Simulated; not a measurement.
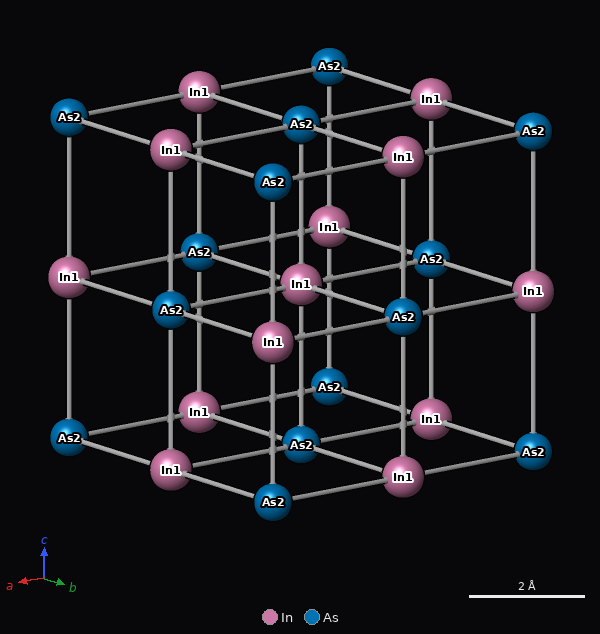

Reference structure: a symmetric starting cell of InAs. The picture is a ball-and-stick view of the conventional cell (4 times the calculation's cell), seen from a free direction. Lengths and directions refer to the drawn axes.

Theory: DFT PBEsol, scalar-relativistic, plane waves, PAW. Set-up: plane-wave cutoff 420 eV; k-point mesh 12 × 12 × 12; occupations gaussian; smearing width 0.1 eV; no spin polarisation.

Change: All lengths are scaled by +4.1 % (volume +12.9 %), the atoms keeping their fractional coordinates. No relaxation follows. The starting cell wasn't computed here and needn't be at equilibrium, so pressure and forces aren't due to the change alone.

Input file:
```yaml
crystal:
  lattice:
    - [0.0, 2.9964531586, 2.9964531586]
    - [2.9964531586, 0.0, 2.9964531586]
    - [2.9964531586, 2.9964531586, 0.0]
  atoms:
    - { symbol: In, position: [0.5, 0.5, 0.5] }
    - { symbol: As, position: [0.0, 0.0, 0.0] }
basis:
  ecutwfc: 420
kpoints:
  mp_grid: { grid: [12, 12, 12] }
hamiltonian:
  xc: pbesol
scf:
  occupations: { method: gaussian, width: 0.1 }
output:
  forces: true
  stress: true
  eigenvalues: true
```

Launched with:
```bash
dft run input.yaml --threads 1 --pin off --max-ram 1331MiB --backend cpu --events-out ev --progress --plain --runs-dir out
```

> Predict the response.

Near-neighbour distances before and after: As–In 2.877 → 2.996 Å. The space group stays Fm-3m (No. 225). The pressure is −8.2 GPa (not all of it need come from the change, since the unchanged cell can be under pressure at this level too). All forces vanish by symmetry.

The changed structure in the same view:

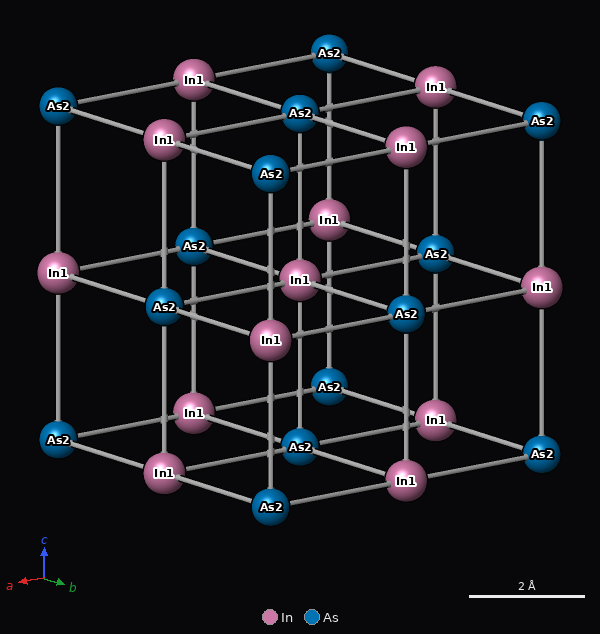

The PBEsol single point behind this (2 atoms in its input) needed 11 s on one thread (processor not recorded). The program was a development build.
